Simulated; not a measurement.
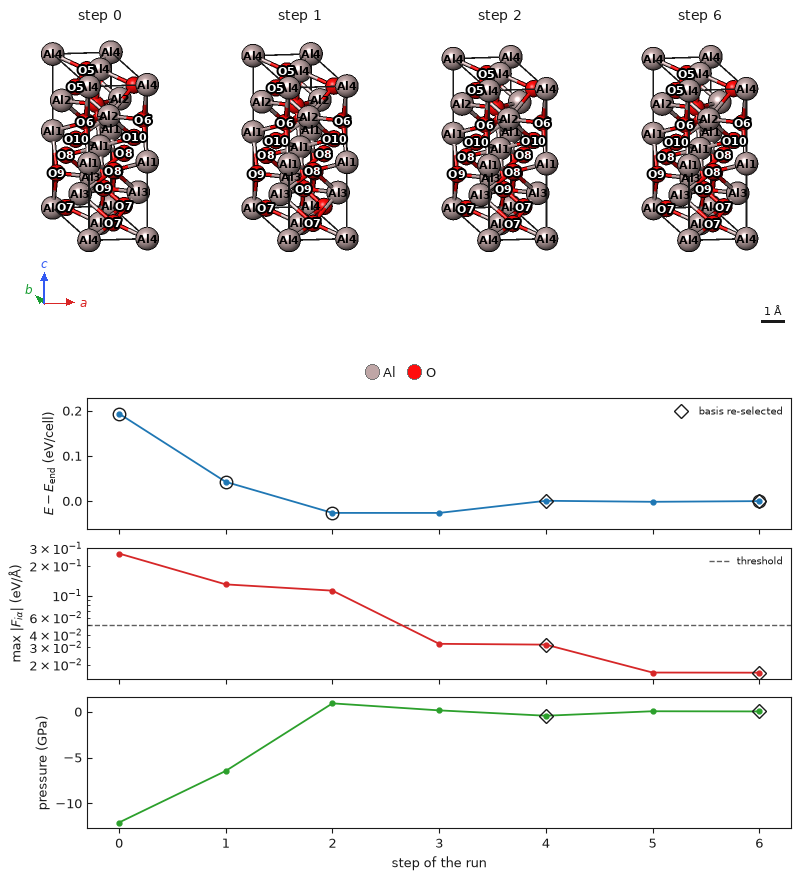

Frames of a relaxation of crystalline Al₂O₃ (set up in Cmcm) (coarse preliminary run), marked on the history of the run. Style: ball-and-stick. Shown: the conventional cell (2 times the calculation's cell), slightly off an axis. Lengths and directions refer to the drawn axes.

Theory: DFT LDA, scalar-relativistic, plane waves, PAW. Settings: plane-wave cutoff 420 eV; k-point mesh 8 × 8 × 4; occupations gaussian; smearing width 0.1 eV; no spin polarisation; cell and atoms relaxed; force threshold 0.05 eV/Å; at most 80 steps.

What happens along the run?

Answer. The largest moves relative to the cell, 0.034 Å, are those of O5, O7, O8 and O10. O8 goes along [0 1 1]. Largest moves by element: O 0.034 Å, Al 0.011 Å. Cell: a 2.674 → 2.638 Å (−1.3 %), b 8.954 → 8.785 Å (−1.9 %), c 7.045 → 6.862 Å (−2.6 %). Volume −5.7 %. Near-neighbour distances that change, for instance: Al1–O6 2.006 → 1.945 Å, Al2–O10 2.059 → 2.027 Å, Al1–O10 1.878 → 1.856 Å, Al2–O6 1.874 → 1.854 Å. The space group stays Cmcm (No. 63). After 4 accepted moves (6 points after the start) the energy has fallen by 0.194 eV per cell of the calculation. Largest force component: 0.27 eV/Å at the start, 0.017 eV/Å at the end. The pressure goes from −12.08 to 0.04 GPa. The SCF was repeated twice at an unchanged geometry on a basis and grid sized afresh for the cell, which shifted the energy by 26.9 meV per cell of the calculation at most. Energy changes below include the shifts from bases selected anew. From step 0 to 1: O atoms move most (0.03 Å), volume −2.7 %, energy −0.151 eV per cell of the calculation. From step 1 to 2: volume −3.1 %, energy −68.7 meV per cell of the calculation. From step 2 to 6: energy +26.1 meV per cell of the calculation.

Timing: a run of the LDA cell relaxation behind this (10 atoms in its input) took 35 s on 2 threads of Intel Xeon Platinum 8259CL (Skylake/Cascade Lake), with a peak memory of 0.5 GiB. Launch command: `dft run input.yaml --threads 2 --pin off --max-ram 5120MiB --backend cpu --events-out ev --progress --plain --runs-dir out`. The host was shared with other jobs. The program was a development build.
